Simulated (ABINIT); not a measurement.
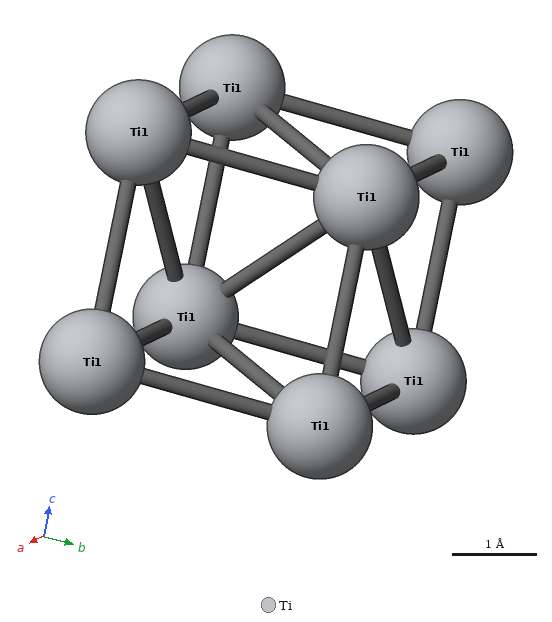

The structure as given in the input (ball-and-stick view of the reduced cell, seen slightly off an axis; atoms are numbered from 1 in the order of the input). Near neighbours in the crystal (not all of them lie inside the picture): Ti has 12 Ti at 2.81 to 2.89 Å.

Fields calculation of Ti

Ti (P-1, 1 atom in the cell), computed with Kohn-Sham DFT of a periodic cell, PBEsol, DFT+U, JTH PAW PBE v2.0, no spin polarisation (ABINIT 10.8.3).

The structure derives from an entry of the Crystallography Open Database.

**Input file**
```
# Pseudopotentials
pp_dirpath "./"
pseudos "Ti.GGA_PBE-JTH.xml"

# Structure
acell 2.8906601099 2.8120811768 2.8681345751 Angstrom
rprim
    -0.0107657071     0.7132125264     0.7008651737
     0.7032307660    -0.0015767681     0.7109599170
     0.6969958862     0.7170179593    -0.0090543171
ntypat 1
znucl 22
natom 1
typat 1
xcart
    -0.1141419914     0.0298892041    -0.0713446690 Angstrom
chkprim 0
chksymtnons 0
tolsym 1.0e-6

# Plane-wave basis
ecut 15.0
pawecutdg 30.0

# k points
kptopt 2
ngkpt 11 11 11
nshiftk 1
shiftk 0.0 0.0 0.0

# Exchange and correlation
ixc -116133

# Bands and occupations
nband 10
occopt 7
tsmear 0.0272 eV

# DFT+U
usepawu 1
lpawu 2
upawu 4.5 eV
jpawu 0.9 eV
dmatpuopt 1
usedmatpu 30
dmatpawu
     0.20000     0.00000     0.00000     0.00000     0.00000
     0.00000     0.20000     0.00000     0.00000     0.00000
     0.00000     0.00000     0.20000     0.00000     0.00000
     0.00000     0.00000     0.00000     0.20000     0.00000
     0.00000     0.00000     0.00000     0.00000     0.2000000000


# Spin
nsym 1

# SCF cycle
nstep 150
tolvrs 1.0e-9

# Output
iomode 3
prtwf 0
prteig 0
prtebands 0
enunit 2
prtden 1
prtvha 1
prtvclmb 1
prtpot 1
```

Launched with:
```bash
abinit run.abi > log 2>&1
```

**Log**
```
.Version 10.8.3 of ABINIT
 Symmetries : space group P1 (#  1); Bravais aP (primitive triclinic)
================================================================================
 Values of the parameters that define the memory need of the present run
     intxc =       0    ionmov =       0      iscf =      17    lmnmax =      18
     lnmax =       6     mgfft =      20  mpssoang =       3    mqgrid =    3001
     natom =       1  nloc_mem =       2    nspden =       1   nspinor =       1
    nsppol =       1      nsym =       1    n1xccc =       1    ntypat =       1
    occopt =       7   xclevel =       2
       mpw =         323          nfft =        8000          nkpt =         666
 PAW method is used; the additional fine FFT grid is defined by:
   mgfftf=        30    nfftf =     27000
================================================================================
================================================================================

--------------------------------------------------------------------------------
------------- Echo of variables that govern the present computation ------------
--------------------------------------------------------------------------------
 -outvars: echo values of preprocessed input variables --------
            acell      5.4625559308E+00  5.3140632680E+00  5.4199888392E+00 Bohr
              amu      4.78800000E+01
          chkprim           0
      chksymtnons           0
         dmatpawu        0.20000    0.00000    0.00000    0.00000    0.00000
                         0.00000    0.20000    0.00000    0.00000    0.00000
                         0.00000    0.00000    0.20000    0.00000    0.00000
                         0.00000    0.00000    0.00000    0.20000    0.00000
                         0.00000    0.00000    0.00000    0.00000    0.20000
        dmatpuopt           1
             ecut      1.50000000E+01 Hartree
           enunit           2
                       outvar_i_n : Printing only first  50 k-points.
              ixc     -116133
            jpawu      3.30743900E-02 Hartree
                       outvar_i_n : Printing only first  50 k-points.
           kptopt           2
         kptrlatt       11    0    0      0   11    0      0    0   11
          kptrlen      5.84546959E+01
            lpawu           2
            natom           1
            nband          10
            ngfft          20      20      20
          ngfftdg          30      30      30
             nkpt         666
            nstep         150
             nsym           1
           ntypat           1
                       prtocc : prtvol=0, do not print more k-points.
           occopt           7
        pawecutdg      3.00000000E+01 Hartree
         pawxcdev           0
        prtebands           0
           prteig           0
           prtpot           1
         prtvclmb           1
           prtvha           1
            prtwf           0
            rprim     -1.0765707100E-02  7.1321252640E-01  7.0086517370E-01
                       7.0323076600E-01 -1.5767681000E-03  7.1095991700E-01
                       6.9699588620E-01  7.1701795930E-01 -9.0543171000E-03
          spgroup           1
           tolsym      1.00000000E-06
           tolvrs      1.00000000E-09
           tsmear      9.99581563E-04 Hartree
            typat      1
            upawu      1.65371950E-01 Hartree
        usedmatpu          30
          usepawu           1
           useylm           1
                       outvars : Printing only first  50 k-points.
           xangst     -1.1414199140E-01  2.9889204100E-02 -7.1344669000E-02
            xcart     -2.1569710321E-01  5.6482409870E-02 -1.3482188495E-01
             xred      1.7901000009E-02 -5.3871000021E-02 -3.5279999847E-03
            znucl       22.00000

================================================================================

 chkinp: Checking input parameters for consistency.

================================================================================
== DATASET  1 ==================================================================

--- !DatasetInfo
iteration_state: {dtset: 1, }
dimensions: {natom: 1, nkpt: 666, mband: 10, nsppol: 1, nspinor: 1, nspden: 1, mpw: 323, }
cutoff_energies: {ecut:  15.0, pawecutdg:  30.0, }
electrons: {nelect:   1.20000000E+01, charge:   0.00000000E+00, occopt:   7.00000000E+00, tsmear:   9.99581563E-04, }
meta: {optdriver: 0, ionmov: 0, optcell: 0, iscf: 17, paral_kgb: 0, }
...

 Real(R)+Recip(G) space primitive vectors, cartesian coordinates (Bohr,Bohr^-1):
 R(1)= -0.0588083  3.8959633  3.8285152  G(1)= -0.1300389  0.1280356  0.1289092
 R(2)=  3.7370128 -0.0083790  3.7780860  G(2)=  0.1334718 -0.1280730  0.1323795
 R(3)=  3.7777099  3.8862293 -0.0490743  G(3)=  0.1306524  0.1286864 -0.1289467
 Unit cell volume ucvol=  1.1290539E+02 bohr^3
 Angles (23,13,12)=  6.11458846E+01  6.01628385E+01  6.06862514E+01 degrees

 Coarse grid specifications (used for wave-functions):

 getcut: wavevector=  0.0000  0.0000  0.0000  ngfft=  20  20  20
         ecut(hartree)=     15.000   => boxcut(ratio)=   2.10084

 Fine grid specifications (used for densities):

 getcut: wavevector=  0.0000  0.0000  0.0000  ngfft=  30  30  30
         ecut(hartree)=     30.000   => boxcut(ratio)=   2.22850

 getcut : COMMENT -
  Note that boxcut > 2.2 ; recall that boxcut=Gcut(box)/Gcut(sphere) = 2
  is sufficient for exact treatment of convolution.
  Such a large boxcut is a waste : you could raise ecut
  e.g. ecut=   37.246753 Hartrees makes boxcut=2

--- Pseudopotential description ------------------------------------------------
- pspini: atom type   1  psp file is ./Ti.GGA_PBE-JTH.xml
 Pseudopotential format is: paw10
 basis_size (lnmax)=  6 (lmn_size= 18), orbitals=   0   0   1   1   2   2
 Spheres core radius: rc_sph= 2.30802695
 Shapefunction is BESSEL type: shapef(r,l)=aa(1,l)*jl(q(1,l)*r)+aa(2,l)*jl(q(2,l)*r)
 Radius for shape functions =  2.01037111
 Compensation charge density is not taken into account in XC energy/potential

   3.05946380E+02                                ecore*ucvol(ha*bohr**3)
--------------------------------------------------------------------------------

 ******************************************
 DFT+U Method used: FLL
 ******************************************

================================================================================

--- !BeginCycle
iteration_state: {dtset: 1, }
solver: {iscf: 17, nstep: 150, nline: 4, wfoptalg: 10, }
tolerances: {tolvrs: 1.00E-09, }
...

     iter   Etot(hartree)      deltaE(h)  residm     nres2
 ETOT  1  -57.724566544191    -5.772E+01 7.851E+00 7.522E+00
 ETOT  2  -58.536315500638    -8.117E-01 1.735E-01 1.679E+00
 ETOT  3  -58.532212792977     4.103E-03 6.940E-02 3.301E-01
 ETOT  4  -58.530606762193     1.606E-03 3.606E-02 5.143E-03
 ETOT  5  -58.530353936004     2.528E-04 5.178E-03 1.648E-03
 ETOT  6  -58.530305812296     4.812E-05 4.571E-03 8.405E-06
 ETOT  7  -58.530317290498    -1.148E-05 8.791E-04 5.959E-06
 ETOT  8  -58.530323588103    -6.298E-06 9.254E-04 2.620E-07
 ETOT  9  -58.530324731055    -1.143E-06 4.793E-04 3.367E-09
 ETOT 10  -58.530324552809     1.782E-07 1.668E-04 1.292E-10
 ETOT 11  -58.530324476738     7.607E-08 5.520E-04 1.975E-12
 ETOT 12  -58.530324489353    -1.261E-08 5.651E-05 1.233E-13
 ETOT 13  -58.530324492386    -3.033E-09 3.428E-04 4.231E-15
 ETOT 14  -58.530324492136     2.500E-10 5.027E-05 4.075E-16
 ETOT 15  -58.530324491989     1.468E-10 2.219E-04 4.450E-18
 ETOT 16  -58.530324491988     7.390E-13 8.634E-05 1.567E-19
 ETOT 17  -58.530324491992    -3.666E-12 1.521E-04 4.595E-20
 ETOT 18  -58.530324491994    -1.499E-12 3.797E-05 1.032E-21
 ETOT 19  -58.530324491993     1.990E-13 1.056E-04 9.675E-23
 ETOT 20  -58.530324491993     7.105E-14 3.927E-05 1.996E-24
 ETOT 21  -58.530324491993     9.948E-14 6.455E-05 4.125E-25
 ETOT 22  -58.530324491993     0.000E+00 4.043E-05 5.881E-26
 ETOT 23  -58.530324491993     0.000E+00 3.645E-05 7.750E-27
 ETOT 24  -58.530324491993    -2.842E-14 4.115E-05 6.885E-27
 ETOT 25  -58.530324491993    -3.553E-14 1.870E-05 8.755E-26
 ETOT 26  -58.530324491993     3.553E-14 4.136E-05 1.030E-26
 ETOT 27  -58.530324491993     1.421E-14 6.771E-06 2.969E-27
 ETOT 28  -58.530324491993     7.105E-15 4.092E-05 1.201E-27
 ETOT 29  -58.530324491993    -1.421E-14 3.512E-06 1.106E-26
 ETOT 30  -58.530324491993    -2.842E-14 3.982E-05 8.688E-26
 ETOT 31  -58.518613678745     1.171E-02 1.172E-04 1.575E-02
 ETOT 32  -58.518616265278    -2.587E-06 2.775E-05 1.581E-02
 ETOT 33  -58.518616266610    -1.332E-09 1.931E-05 1.582E-02
 ETOT 34  -58.518616266621    -1.129E-11 2.253E-05 1.582E-02
 ETOT 35  -58.518616266624    -2.807E-12 2.037E-05 1.582E-02
 ETOT 36  -58.518616266625    -9.308E-13 1.912E-05 1.582E-02
 ETOT 37  -58.518616266625    -1.279E-13 1.990E-05 1.582E-02
 ETOT 38  -58.518616266625    -1.990E-13 1.636E-05 1.582E-02
 ETOT 39  -58.547170797907    -2.855E-02 7.922E-03 7.320E+00
 ETOT 40  -58.545281276496     1.890E-03 4.207E-02 8.492E+00
 ETOT 41  -58.518809350167     2.647E-02 1.487E-02 2.042E-01
 ETOT 42  -58.518647232941     1.621E-04 5.024E-04 3.428E-02
 ETOT 43  -58.519171267554    -5.240E-04 1.776E-04 1.791E-01
 ETOT 44  -58.518590973134     5.803E-04 2.701E-04 1.320E-02
 ETOT 45  -58.518572170919     1.880E-05 1.884E-05 3.140E-03
 ETOT 46  -58.518572044720     1.262E-07 3.170E-05 3.121E-03
 ETOT 47  -58.518573218849    -1.174E-06 1.259E-05 2.220E-03
 ETOT 48  -58.518568370805     4.848E-06 5.229E-06 8.020E-04
 ETOT 49  -58.518566908523     1.462E-06 3.368E-05 3.190E-04
 ETOT 50  -58.518566903684     4.839E-09 2.503E-06 1.967E-04
 ETOT 51  -58.518566218899     6.848E-07 1.548E-05 1.261E-05
 ETOT 52  -58.518566201977     1.692E-08 1.693E-06 3.213E-07
 ETOT 53  -58.518566203709    -1.732E-09 2.539E-06 5.114E-08
 ETOT 54  -58.518566203624     8.439E-11 5.414E-06 6.813E-10

 At SCF step   54       nres2   =  6.81E-10 < tolvrs=  1.00E-09 =>converged.

 Cartesian components of stress tensor (hartree/bohr^3)
  sigma(1 1)= -2.78819404E-04  sigma(3 2)=  4.91835771E-06
  sigma(2 2)= -1.96786129E-04  sigma(3 1)= -6.12998891E-05
  sigma(3 3)= -2.55631664E-04  sigma(2 1)= -8.98765921E-06

--- !ResultsGS
iteration_state: {dtset: 1, }
comment   : Summary of ground state results
lattice_vectors:
- [ -0.0588083,   3.8959633,   3.8285152, ]
- [  3.7370128,  -0.0083790,   3.7780860, ]
- [  3.7777099,   3.8862293,  -0.0490743, ]
lattice_lengths: [   5.46256,    5.31406,    5.41999, ]
lattice_angles: [ 61.146,  60.163,  60.686, ] # degrees, (23, 13, 12)
lattice_volume:   1.1290539E+02
convergence: {deltae:  8.439E-11, res2:  6.813E-10, residm:  5.414E-06, diffor: null, }
etotal    :  -5.85185662E+01
entropy   :   0.00000000E+00
fermie    :   3.00425200E-01
cartesian_stress_tensor: # hartree/bohr^3
- [ -2.78819404E-04,  -8.98765921E-06,  -6.12998891E-05, ]
- [ -8.98765921E-06,  -1.96786129E-04,   4.91835771E-06, ]
- [ -6.12998891E-05,   4.91835771E-06,  -2.55631664E-04, ]
pressure_GPa:   7.1712E+00
xred      :
- [  1.7901E-02,  -5.3871E-02,  -3.5280E-03, Ti]
cartesian_forces: # hartree/bohr
- [  0.00000000E+00,   0.00000000E+00,   0.00000000E+00, ]
force_length_stats: {min:   0.00000000E+00, max:   0.00000000E+00, mean:   0.00000000E+00, }
...

 Integrated electronic density in atomic spheres:
 ------------------------------------------------
 Atom  Sphere_radius  Integrated_density
    1        2.30803         10.13580145

 ---------- DFT+U DATA ---------------------------------------------------

 ====== For Atom     1, occupations for correlated orbitals. lpawu =   2

 == Occupation matrix for correlated orbitals:

 Up component only...
     0.13952    0.00048   -0.00046   -0.00003    0.00001
     0.00048    0.13949    0.00002   -0.00005    0.00004
    -0.00046    0.00002    0.09031    0.00083   -0.00064
    -0.00003   -0.00005    0.00083    0.14069    0.00195
     0.00001    0.00004   -0.00064    0.00195    0.08997

================================================================================

 ----iterations are completed or convergence reached----

 Mean square residual over all n,k,spin=   87.236E-11; max=  54.142E-07
 reduced coordinates (array xred) for    1 atoms
       0.017901000009     -0.053871000021     -0.003527999985
 rms dE/dt=  1.0543E-05; max dE/dt=  1.3315E-05; dE/dt below (all hartree)
    1       0.000012077293     -0.000003206972      0.000013315136

 cartesian coordinates (angstrom) at end:
    1     -0.11414199140000     0.02988920410000    -0.07134466900000

 cartesian forces (hartree/bohr) at end:
    1      0.00000000000000     0.00000000000000     0.00000000000000
 frms,max,avg= 0.0000000E+00 0.0000000E+00   2.589E-07 -3.671E-06  5.846E-07 h/b

 cartesian forces (eV/Angstrom) at end:
    1      0.00000000000000     0.00000000000000     0.00000000000000
 frms,max,avg= 0.0000000E+00 0.0000000E+00   1.331E-05 -1.887E-04  3.006E-05 e/A
 length scales=  5.462555930797  5.314063267972  5.419988839186 bohr
              =  2.890660109900  2.812081176800  2.868134575100 angstroms
 Fermi (or HOMO) energy (hartree) =   0.30043   Average Vxc (hartree)=  -0.41716
 Eigenvalues (hartree) for nkpt= 666  k points:
 kpt#   1, nband= 10, wtk=  0.00075, kpt=  0.0000  0.0000  0.0000 (reduced coord)
  -1.80024   -0.91483   -0.91464   -0.91377    0.06118    0.33395    0.33626    0.34712
   0.40261    0.41153
      occupation numbers for kpt#   1
   2.00000    2.00000    2.00000    2.00000    2.00000    0.00000    0.00000    0.00000
   0.00000    0.00000
 prteigrs : prtvol=0 or 1, do not print more k-points.

 Fermi (or HOMO) energy (eV) =   8.17499   Average Vxc (eV)= -11.35162
 Eigenvalues (   eV  ) for nkpt= 666  k points:
 kpt#   1, nband= 10, wtk=  0.00075, kpt=  0.0000  0.0000  0.0000 (reduced coord)
 -48.98714  -24.89370  -24.88854  -24.86505    1.66480    9.08727    9.15012    9.44574
  10.95569   11.19844
 prteigrs : prtvol=0 or 1, do not print more k-points.

--- !EnergyTerms
iteration_state     : {dtset: 1, }
comment             : Components of total free energy in Hartree
kinetic             :  7.65086621638343E+00
hartree             :  1.10467583853951E+01
xc                  : -3.21213992012736E+00
Ewald energy        : -4.30225307902850E+01
psp_core            :  2.70975890104838E+00
local_psp           : -3.36027920137321E+01
PAW spherical_terms : -8.84492925120062E-02
internal            : -5.85185285138297E+01
'-kT*entropy'       : -3.09498522366388E-05
total_energy        : -5.85185594636819E+01
total_energy_eV     : -1.59237112412466E+03
...

--- !EnergyTermsDC
iteration_state     : {dtset: 1, }
comment             : '"Double-counting" decomposition of free energy'
band_energy         : -8.18952295917718E+00
Ewald energy        : -4.30225307902850E+01
psp_core            :  2.70975890104838E+00
xc_dc               : -1.06501417267956E+01
PAW spherical_terms :  6.33901321437333E-01
internal            : -5.85185352537721E+01
'-kT*entropy'       : -3.09498522366388E-05
total_energy_dc     : -5.85185662036243E+01
total_energy_dc_eV  : -1.59237130752783E+03
...

--- !EnergyTermsWithPAWCore
iteration_state     : {dtset: 1, }
comment             : 'Components of total free energy, including PAW core contributions'
Total energy        : -8.52789194844675E+02
Total energy DC     : -8.52789201584618E+02
Total energy (eV)   : -2.32055761673176E+04
Total energy DC (eV): -2.32055763507208E+04
...

 Cartesian components of stress tensor (hartree/bohr^3)
  sigma(1 1)= -2.78819404E-04  sigma(3 2)=  4.91835771E-06
  sigma(2 2)= -1.96786129E-04  sigma(3 1)= -6.12998891E-05
  sigma(3 3)= -2.55631664E-04  sigma(2 1)= -8.98765921E-06

-Cartesian components of stress tensor (GPa)         [Pressure=  7.1712E+00 GPa]
- sigma(1 1)= -8.20315008E+00  sigma(3 2)=  1.44703080E-01
- sigma(2 2)= -5.78964779E+00  sigma(3 1)= -1.80350500E+00
- sigma(3 3)= -7.52094321E+00  sigma(2 1)= -2.64426063E-01

== END DATASET(S) ==============================================================
================================================================================

 -outvars: echo values of variables after computation  --------
            acell      5.4625559308E+00  5.3140632680E+00  5.4199888392E+00 Bohr
           etotal     -5.8518566204E+01
            fcart      0.0000000000E+00  0.0000000000E+00  0.0000000000E+00
            rprim     -1.0765707100E-02  7.1321252640E-01  7.0086517370E-01
                       7.0323076600E-01 -1.5767681000E-03  7.1095991700E-01
                       6.9699588620E-01  7.1701795930E-01 -9.0543171000E-03
           strten     -2.7881940392E-04 -1.9678612874E-04 -2.5563166394E-04
                       4.9183577080E-06 -6.1299889111E-05 -8.9876592131E-06
           xangst     -1.1414199140E-01  2.9889204100E-02 -7.1344669000E-02
             xred      1.7901000009E-02 -5.3871000021E-02 -3.5279999847E-03
 Calculation completed.
```

**Summary**

- outcome: converged
- space group (tolerance 0.01 Å): P-1 (2)
- electrons treated: 12
- free energy: −1592.3713 eV
- Fermi energy: 8.175 eV
- gap on the k-point mesh: none (metallic)
- pressure: 7.17 GPa
- largest force (length of the vector): under 0.001 eV/Å
- hardware: 1 thread of Arm Neoverse V2, 24 GiB of memory available, shared host
- wall time: 3.2 min
- peak memory: 0.17 GiB

Settings chosen away from the usual ones: width set to 0.0272 (from 0.136). The cell is under a pressure of 7.2 GPa at this level, so it is not at its equilibrium volume.
